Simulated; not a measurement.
# Si3N4: geometry relaxation (part 3 of 3)

The same run, continued: Si3N4 (14 atoms in the cell); DFT, PBE, plane-wave PAW, default files, scalar-relativistic, frozen cores, no spin polarisation; cutoff 420 eV, 4×4×10 k-mesh, Fermi–Dirac smearing of 0.02 eV. The structure derives from an entry of the Crystallography Open Database.

Geometry of the input (Å; fractional positions):
```
7.5950  0.0000  0.0000
-3.7975  6.5775  0.0000
0.0000  0.0000  2.9023
Si 0.7687  0.1744  0.2500
Si 0.5943  0.7687  0.7500
Si 0.8256  0.5943  0.2500
Si 0.2313  0.8256  0.7500
Si 0.4057  0.2313  0.2500
Si 0.1744  0.4057  0.7500
N  0.0297  0.3295  0.2650
N  0.7002  0.0297  0.7650
N  0.6705  0.7002  0.2650
N  0.9703  0.6705  0.7650
N  0.2998  0.9703  0.2650
N  0.3295  0.2998  0.7650
N  0.3333  0.6667  0.2344
N  0.6667  0.3333  0.7344
```

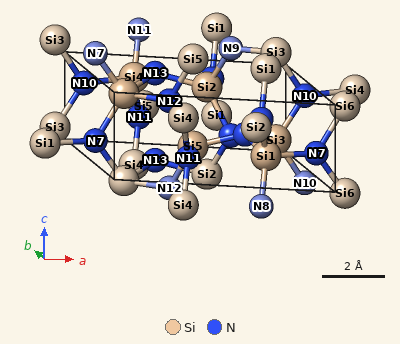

Fig. 1: The geometry at step 6 of the log (ball-and-stick view of the cell of the calculation, seen slightly off an axis; neighbours outside the cell are drawn fainter; atoms are numbered from 1 in the order of the input).

## File rho_z.tsv
```
# z_ang	rho[e/angstrom^3]
# format = dft-planar-average/11
# lattice	7.595000000	0.000000000	0.000000000
# lattice	-3.797500000	6.577462942	0.000000000
# lattice	0.000000000	0.000000000	2.902300000
# sites	14
# site	14	5.168693453	1.141596881	0.945092835
# site	14	1.595694826	5.047018276	2.396242835
# site	14	4.022001373	3.905421394	0.945092835
# site	14	-1.371193453	5.435866060	2.396242835
# site	14	2.201805174	1.530444666	0.945092835
# site	14	-0.224501373	2.672041547	2.396242835
# site	7	-1.029220543	2.168902503	0.945143142
# site	7	5.202065063	0.193120115	2.396293142
# site	7	2.433785606	4.601680554	0.945143142
# site	7	4.826720543	4.408560439	2.396293142
# site	7	-1.404565063	6.384342827	0.945143142
# site	7	1.363714394	1.975782388	2.396293142
# site	7	-0.000000000	4.384975294	-0.506355311
# site	7	3.797500000	2.192487647	0.944794689
0.000000	3.876438e-1
0.145115	3.550479e-1
0.290230	3.546436e-1
0.435345	3.864862e-1
0.580460	4.418311e-1
0.725575	4.958166e-1
0.870690	5.260652e-1
1.015805	5.264418e-1
1.160920	4.969136e-1
1.306035	4.433048e-1
1.451150	3.876438e-1
1.596265	3.550479e-1
1.741380	3.546436e-1
1.886495	3.864862e-1
2.031610	4.418311e-1
2.176725	4.958166e-1
2.321840	5.260652e-1
2.466955	5.264418e-1
2.612070	4.969136e-1
2.757185	4.433048e-1
```

## File v_z.tsv
```
# z_ang	v_es[eV]	v_tot[eV]
# format = dft-planar-average/11
# xc	pbe
# density_cutoff_ev	1680
# datasets	Si=:simpson_from_first_knot:soft	N=:simpson_from_first_knot:soft
# lattice	7.595000000	0.000000000	0.000000000
# lattice	-3.797500000	6.577462942	0.000000000
# lattice	0.000000000	0.000000000	2.902300000
# sites	14
# site	14	5.168693453	1.141596881	0.945092835
# site	14	1.595694826	5.047018276	2.396242835
# site	14	4.022001373	3.905421394	0.945092835
# site	14	-1.371193453	5.435866060	2.396242835
# site	14	2.201805174	1.530444666	0.945092835
# site	14	-0.224501373	2.672041547	2.396242835
# site	7	-1.029220543	2.168902503	0.945143142
# site	7	5.202065063	0.193120115	2.396293142
# site	7	2.433785606	4.601680554	0.945143142
# site	7	4.826720543	4.408560439	2.396293142
# site	7	-1.404565063	6.384342827	0.945143142
# site	7	1.363714394	1.975782388	2.396293142
# site	7	-0.000000000	4.384975294	-0.506355311
# site	7	3.797500000	2.192487647	0.944794689
0.000000	4.077139e0	-6.512561e0
0.145115	5.749506e0	-4.695912e0
0.290230	5.774037e0	-4.669877e0
0.435345	4.130744e0	-6.453385e0
0.580460	1.858414e0	-8.948700e0
0.725575	-2.236712e-1	-1.117021e1
0.870690	-1.450542e0	-1.253678e1
1.015805	-1.466400e0	-1.255535e1
1.160920	-2.673065e-1	-1.121718e1
1.306035	1.800784e0	-9.011022e0
1.451150	4.077139e0	-6.512561e0
1.596265	5.749506e0	-4.695912e0
1.741380	5.774037e0	-4.669877e0
1.886495	4.130744e0	-6.453385e0
2.031610	1.858414e0	-8.948700e0
2.176725	-2.236712e-1	-1.117021e1
2.321840	-1.450542e0	-1.253678e1
2.466955	-1.466400e0	-1.255535e1
2.612070	-2.673065e-1	-1.121718e1
2.757185	1.800784e0	-9.011022e0
```

## Trajectory as extended XYZ (Å, eV, eV/Å), 11 frames, from step=1 to step=11
```
14
Lattice="7.5950 0.0000 0.0000 -3.7975 6.5775 0.0000 0.0000 0.0000 2.9023" Properties=species:S:1:pos:R:3:forces:R:3 step=1 energy=-6891.75740
Si    5.1760    1.1471    0.7256   -1.2954   1.3620   1.4463
Si    1.5946    5.0561    2.1767   -1.8272  -0.4409   1.4463
Si    4.0136    3.9090    0.7256   -0.5318  -1.8028   1.4463
Si   -1.3785    5.4304    2.1767    1.2954  -1.3620   1.4463
Si    2.2029    1.5214    0.7256    1.8272   0.4409   1.4463
Si   -0.2161    2.6685    2.1767    0.5318   1.8028   1.4463
N    -1.0257    2.1673    0.7691   -1.6027  -1.5752  -1.0506
N     5.2052    0.1954    2.2203    0.5628  -2.1756  -1.0506
N     2.4334    4.6055    0.7691    2.1656  -0.6004  -1.0506
N     4.8232    4.4102    2.2203    1.6027   1.5752  -1.0506
N    -1.4077    6.3821    0.7691   -0.5628   2.1756  -1.0506
N     1.3641    1.9719    2.2203   -2.1656   0.6004  -1.0506
N     0.0000    4.3850    0.6803    0.0000   0.0000  -1.1871
N     3.7975    2.1925    2.1314    0.0000   0.0000  -1.1871
14
Lattice="7.5950 0.0000 0.0000 -3.7975 6.5775 0.0000 0.0000 0.0000 2.9023" Properties=species:S:1:pos:R:3:forces:R:3 step=2 energy=-6893.25753
Si    5.0531    0.9959    0.7373   -1.0414   1.0975   1.3479
Si    1.6641    4.8741    2.1884   -1.4712  -0.3531   1.3479
Si    4.2060    3.8781    0.7373   -0.4298  -1.4506   1.3479
Si   -1.2556    5.5815    2.1884    1.0414  -1.0975   1.3479
Si    2.1334    1.7034    0.7373    1.4712   0.3531   1.3479
Si   -0.4085    2.6993    2.1884    0.4298   1.4506   1.3479
N    -1.1969    2.0890    0.7721   -0.6128  -0.1973  -0.8275
N     5.1874    0.0079    2.2232   -0.1355  -0.6294  -0.8275
N     2.5869    4.4964    0.7721    0.4773  -0.4321  -0.8275
N     4.9944    4.4885    2.2232    0.6128   0.1973  -0.8275
N    -1.3899    6.5696    0.7721    0.1355   0.6294  -0.8275
N     1.2106    2.0811    2.2232   -0.4773   0.4321  -0.8275
N     0.0000    4.3850    0.6364    0.0000   0.0000  -1.5612
N     3.7975    2.1925    2.0875    0.0000   0.0000  -1.5612
14
Lattice="7.5950 0.0000 0.0000 -3.7975 6.5775 0.0000 0.0000 0.0000 2.9023" Properties=species:S:1:pos:R:3:forces:R:3 step=3 energy=-6894.74563
Si    4.8657    0.9638    0.7793    0.7738  -0.3370   1.4518
Si    1.5982    4.6958    2.2305    0.6787   0.5016   1.4518
Si    4.3274    3.7319    0.7793   -0.0951   0.8386   1.4518
Si   -1.0682    5.6136    2.2305   -0.7738   0.3370   1.4518
Si    2.1993    1.8817    0.7793   -0.6787  -0.5016   1.4518
Si   -0.5299    2.8455    2.2305    0.0951  -0.8386   1.4518
N    -1.3429    2.1410    0.7863   -0.3776  -0.0037  -0.6242
N     5.0694   -0.0925    2.2375   -0.1856  -0.3289  -0.6242
N     2.6148    4.3440    0.7863    0.1920  -0.3252  -0.6242
N     5.1404    4.4365    2.2375    0.3776   0.0037  -0.6242
N    -1.2719    6.6700    0.7863    0.1856   0.3289  -0.6242
N     1.1827    2.2335    2.2375   -0.1920   0.3252  -0.6242
N     0.0000    4.3850    0.4675    0.0000   0.0000  -2.4831
N     3.7975    2.1925    1.9186    0.0000   0.0000  -2.4831
14
Lattice="7.5950 0.0000 0.0000 -3.7975 6.5775 0.0000 0.0000 0.0000 2.9023" Properties=species:S:1:pos:R:3:forces:R:3 step=4 energy=-6895.93958
Si    4.8302    0.9263    0.8305    0.9063  -0.8008   1.0032
Si    1.6129    4.6463    2.2816    1.1467   0.3845   1.0032
Si    4.3776    3.7199    0.8305    0.2404   1.1853   1.0032
Si   -1.0327    5.6511    2.2816   -0.9063   0.8008   1.0032
Si    2.1846    1.9312    0.8305   -1.1467  -0.3845   1.0032
Si   -0.5801    2.8575    2.2816   -0.2404  -1.1853   1.0032
N    -1.4062    2.1345    0.8001    0.6451   0.5157  -0.3086
N     5.0434   -0.1505    2.2512   -0.1240   0.8165  -0.3086
N     2.6521    4.2924    0.8001   -0.7691   0.3008  -0.3086
N     5.2037    4.4430    2.2512   -0.6451  -0.5157  -0.3086
N    -1.2459    6.7280    0.8001    0.1240  -0.8165  -0.3086
N     1.1454    2.2850    2.2512    0.7691  -0.3008  -0.3086
N     0.0000    4.3850    0.2726    0.0000   0.0000  -2.0835
N     3.7975    2.1925    1.7238    0.0000   0.0000  -2.0835
14
Lattice="7.5950 0.0000 0.0000 -3.7975 6.5775 0.0000 0.0000 0.0000 2.9023" Properties=species:S:1:pos:R:3:forces:R:3 step=5 energy=-6897.20465
Si    4.8551    0.9033    0.8807    1.0750  -0.2639   0.0087
Si    1.6452    4.6563    2.3319    0.7661   0.7990   0.0087
Si    4.3852    3.7529    0.8807   -0.3089   1.0629   0.0087
Si   -1.0576    5.6741    2.3319   -1.0750   0.2639   0.0087
Si    2.1523    1.9212    0.8807   -0.7661  -0.7990   0.0087
Si   -0.5877    2.8245    2.3319    0.3089  -1.0629   0.0087
N    -1.3901    2.1433    0.8148    0.8954   0.1417   0.5774
N     5.0438   -0.1322    2.2659    0.3250   0.8463   0.5774
N     2.6364    4.3019    0.8148   -0.5704   0.7046   0.5774
N     5.1876    4.4341    2.2659   -0.8954  -0.1417   0.5774
N    -1.2463    6.7097    0.8148   -0.3250  -0.8463   0.5774
N     1.1611    2.2755    2.2659    0.5704  -0.7046   0.5774
N     0.0000    4.3850    0.0778    0.0000   0.0000  -1.7585
N     3.7975    2.1925    1.5290    0.0000   0.0000  -1.7585
14
Lattice="7.5950 0.0000 0.0000 -3.7975 6.5775 0.0000 0.0000 0.0000 2.9023" Properties=species:S:1:pos:R:3:forces:R:3 step=6 energy=-6898.82521
Si    4.9294    0.9073    0.9060    0.8186   0.4146  -0.2472
Si    1.6789    4.7227    2.3571    0.0503   0.9162  -0.2472
Si    4.3445    3.8153    0.9060   -0.7683   0.5016  -0.2472
Si   -1.1319    5.6701    2.3571   -0.8186  -0.4146  -0.2472
Si    2.1186    1.8548    0.9060   -0.0503  -0.9162  -0.2472
Si   -0.5470    2.7621    2.3571    0.7683  -0.5016  -0.2472
N    -1.3274    2.1345    0.8548    0.9633   0.0040   0.7748
N     5.0828   -0.0823    2.3060    0.4782   0.8363   0.7748
N     2.6127    4.3606    0.8548   -0.4851   0.8323   0.7748
N     5.1249    4.4430    2.3060   -0.9633  -0.0040   0.7748
N    -1.2853    6.6598    0.8548   -0.4782  -0.8363   0.7748
N     1.1848    2.2168    2.3060    0.4851  -0.8323   0.7748
N     0.0000    4.3850   -0.1180    0.0000   0.0000  -1.5826
N     3.7975    2.1925    1.3331    0.0000   0.0000  -1.5826
14
Lattice="7.5950 0.0000 0.0000 -3.7975 6.5775 0.0000 0.0000 0.0000 2.9023" Properties=species:S:1:pos:R:3:forces:R:3 step=7 energy=-6900.45756
Si    5.0147    0.9526    0.9206    0.4330   0.7599   0.0548
Si    1.6824    4.8192    2.3718   -0.4416   0.7550   0.0548
Si    4.2627    3.8665    0.9206   -0.8746  -0.0049   0.0548
Si   -1.2172    5.6249    2.3718   -0.4330  -0.7599   0.0548
Si    2.1151    1.7583    0.9206    0.4416  -0.7550   0.0548
Si   -0.4652    2.7109    2.3718    0.8746   0.0049   0.0548
N    -1.2362    2.1348    0.9053    0.6446  -0.0908   0.2867
N     5.1281   -0.0032    2.3564    0.4010   0.5129   0.2867
N     2.5668    4.4394    0.9053   -0.2436   0.6037   0.2867
N     5.0337    4.4427    2.3564   -0.6446   0.0908   0.2867
N    -1.3306    6.5807    0.9053   -0.4010  -0.5129   0.2867
N     1.2307    2.1380    2.3564    0.2436  -0.6037   0.2867
N     0.0000    4.3850   -0.3133    0.0000   0.0000  -1.0245
N     3.7975    2.1925    1.1379    0.0000   0.0000  -1.0245
14
Lattice="7.5950 0.0000 0.0000 -3.7975 6.5775 0.0000 0.0000 0.0000 2.9023" Properties=species:S:1:pos:R:3:forces:R:3 step=8 energy=-6901.69151
Si    5.1403    1.1068    0.9421    0.2818  -0.0136  -0.0076
Si    1.6117    5.0050    2.3933    0.1527   0.2373  -0.0076
Si    4.0664    3.8982    0.9421   -0.1291   0.2509  -0.0076
Si   -1.3428    5.4707    2.3933   -0.2818   0.0136  -0.0076
Si    2.1858    1.5725    0.9421   -0.1527  -0.2373  -0.0076
Si   -0.2689    2.6792    2.3933    0.1291  -0.2509  -0.0076
N    -1.0613    2.1515    0.9400    0.0646   0.1697   0.0568
N     5.2011    0.1566    2.3911   -0.1147   0.1408   0.0568
N     2.4649    4.5826    0.9400   -0.1793  -0.0289   0.0568
N     4.8588    4.4260    2.3911   -0.0646  -0.1697   0.0568
N    -1.4036    6.4209    0.9400    0.1147  -0.1408   0.0568
N     1.3326    1.9949    2.3911    0.1793   0.0289   0.0568
N     0.0000    4.3850   -0.4820    0.0000   0.0000  -0.1476
N     3.7975    2.1925    0.9691    0.0000   0.0000  -0.1476
14
Lattice="7.5950 0.0000 0.0000 -3.7975 6.5775 0.0000 0.0000 0.0000 2.9023" Properties=species:S:1:pos:R:3:forces:R:3 step=9 energy=-6901.73191
Si    5.1723    1.1401    0.9451   -0.1302   0.1146  -0.0031
Si    1.5988    5.0494    2.3963   -0.1643  -0.0554  -0.0031
Si    4.0215    3.9093    0.9451   -0.0342  -0.1700  -0.0031
Si   -1.3748    5.4373    2.3963    0.1302  -0.1146  -0.0031
Si    2.1987    1.5281    0.9451    0.1643   0.0554  -0.0031
Si   -0.2240    2.6682    2.3963    0.0342   0.1700  -0.0031
N    -1.0275    2.1688    0.9450   -0.0187  -0.0491   0.0034
N     5.2030    0.1945    2.3961    0.0332  -0.0408   0.0034
N     2.4331    4.6032    0.9450    0.0519   0.0084   0.0034
N     4.8250    4.4087    2.3961    0.0187   0.0491   0.0034
N    -1.4055    6.3830    0.9450   -0.0332   0.0408   0.0034
N     1.3644    1.9743    2.3961   -0.0519  -0.0084   0.0034
N     0.0000    4.3850   -0.5059    0.0000   0.0000  -0.0008
N     3.7975    2.1925    0.9452    0.0000   0.0000  -0.0008
14
Lattice="7.5950 0.0000 0.0000 -3.7975 6.5775 0.0000 0.0000 0.0000 2.9023" Properties=species:S:1:pos:R:3:forces:R:3 step=10 energy=-6901.73374
Si    5.1687    1.1416    0.9451    0.0069  -0.0094   0.0008
Si    1.5957    5.0470    2.3962    0.0116   0.0012   0.0008
Si    4.0220    3.9054    0.9451    0.0047   0.0106   0.0008
Si   -1.3712    5.4359    2.3962   -0.0069   0.0094   0.0008
Si    2.2018    1.5304    0.9451   -0.0116  -0.0012   0.0008
Si   -0.2245    2.6720    2.3962   -0.0047  -0.0106   0.0008
N    -1.0292    2.1689    0.9451    0.0062  -0.0048  -0.0014
N     5.2021    0.1931    2.3963    0.0072   0.0029  -0.0014
N     2.4338    4.6017    0.9451    0.0011   0.0077  -0.0014
N     4.8267    4.4086    2.3963   -0.0062   0.0048  -0.0014
N    -1.4046    6.3843    0.9451   -0.0072  -0.0029  -0.0014
N     1.3637    1.9758    2.3963   -0.0011  -0.0077  -0.0014
N     0.0000    4.3850   -0.5064    0.0000   0.0000   0.0018
N     3.7975    2.1925    0.9448    0.0000   0.0000   0.0018
14
Lattice="7.5950 0.0000 0.0000 -3.7975 6.5775 0.0000 0.0000 0.0000 2.9023" Properties=species:S:1:pos:R:3:forces:R:3 step=11 energy=-6901.73374
Si    5.1687    1.1416    0.9451    0.0069  -0.0094   0.0008
Si    1.5957    5.0470    2.3962    0.0116   0.0013   0.0008
Si    4.0220    3.9054    0.9451    0.0046   0.0107   0.0008
Si   -1.3712    5.4359    2.3962   -0.0069   0.0094   0.0008
Si    2.2018    1.5304    0.9451   -0.0116  -0.0013   0.0008
Si   -0.2245    2.6720    2.3962   -0.0046  -0.0107   0.0008
N    -1.0292    2.1689    0.9451    0.0060  -0.0048  -0.0013
N     5.2021    0.1931    2.3963    0.0071   0.0028  -0.0013
N     2.4338    4.6017    0.9451    0.0012   0.0076  -0.0013
N     4.8267    4.4086    2.3963   -0.0060   0.0048  -0.0013
N    -1.4046    6.3843    0.9451   -0.0071  -0.0028  -0.0013
N     1.3637    1.9758    2.3963   -0.0012  -0.0076  -0.0013
N     0.0000    4.3850   -0.5064    0.0000   0.0000   0.0017
N     3.7975    2.1925    0.9448    0.0000   0.0000   0.0017
```

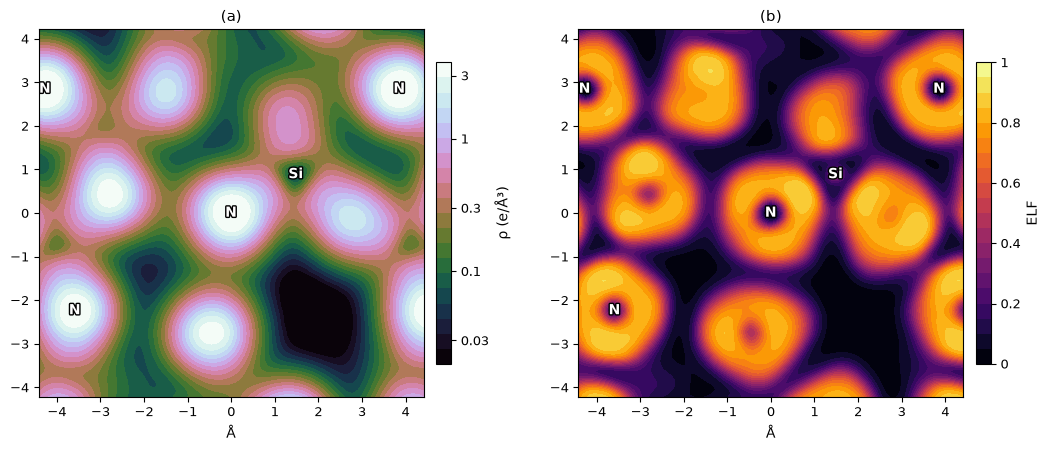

Fig. 2: (a) valence charge density (pseudo); (b) ELF on the (111) plane of the conventional cell. The plane passes through Si and N nuclei. Away from the nuclei the density in this plane falls to 0.007 e/Å³ at its lowest. In a PAW calculation such maps are meaningful between the atoms, not at the nuclei.

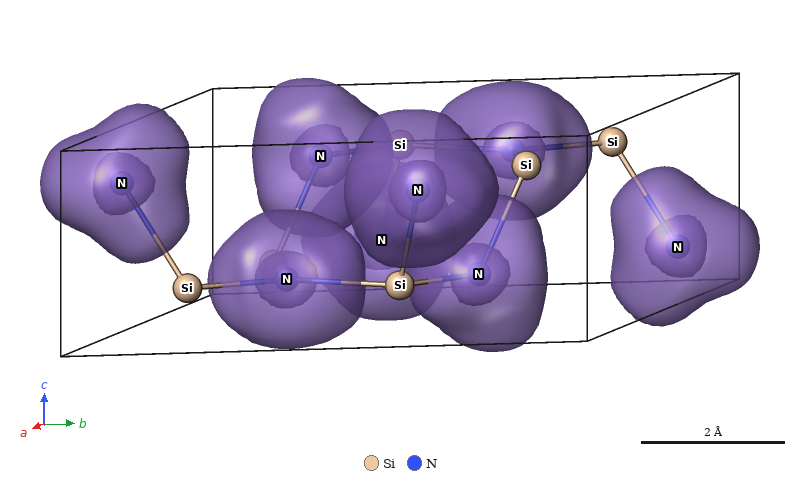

Fig. 3: Isosurface of the electron localisation function at 0.65 (purple), seen slightly off an axis. Only the valence region is drawn (cores and ρ < 0.01 e/Å³ removed). Sticks mark near contacts. The outline is the cell set on symmetry axes. Values along some short contacts:

## Key numbers

```json
{"quantity": "outcome", "value": "converged"}
{"quantity": "space group (tolerance 0.01 Å)", "value": "P6₃ (173) → P6₃/m (176)"}
{"quantity": "electrons treated", "value": "64"}
{"quantity": "free energy", "value": "−6901.7337 eV"}
{"quantity": "Fermi energy", "value": "10.521 eV"}
{"quantity": "gap on the k-point mesh", "value": "4.36 eV"}
{"quantity": "pressure", "value": "6.45 GPa"}
{"quantity": "final volume", "value": "144.99 Å³"}
{"quantity": "field gradient V_zz (10²¹ V/m²)", "value": "Si 0.91, Si 0.91, Si 0.91, Si 0.91, Si 0.91, Si 0.91, N −5.10, N −5.10 (the first 8 of 14 sites)"}
{"quantity": "largest force (length of the vector) at the end, held atoms and coordinates included", "value": "0.012 eV/Å"}
{"quantity": "final cell", "value": "a = 7.595 Å, b = 7.595 Å, c = 2.902 Å, α = 90.00°, β = 90.00°, γ = 120.00°"}
{"quantity": "hardware", "value": "1 thread of AMD EPYC (Zen 4), 64 GiB of memory available, shared host"}
{"quantity": "wall time", "value": "92 s"}
{"quantity": "peak memory", "value": "0.49 GiB"}
```

## Remarks

The program warns: the SCF threshold is looser than advised for the printed stress. The cell is under a pressure of 6.5 GPa at this level, so it is not at its volume of zero pressure.
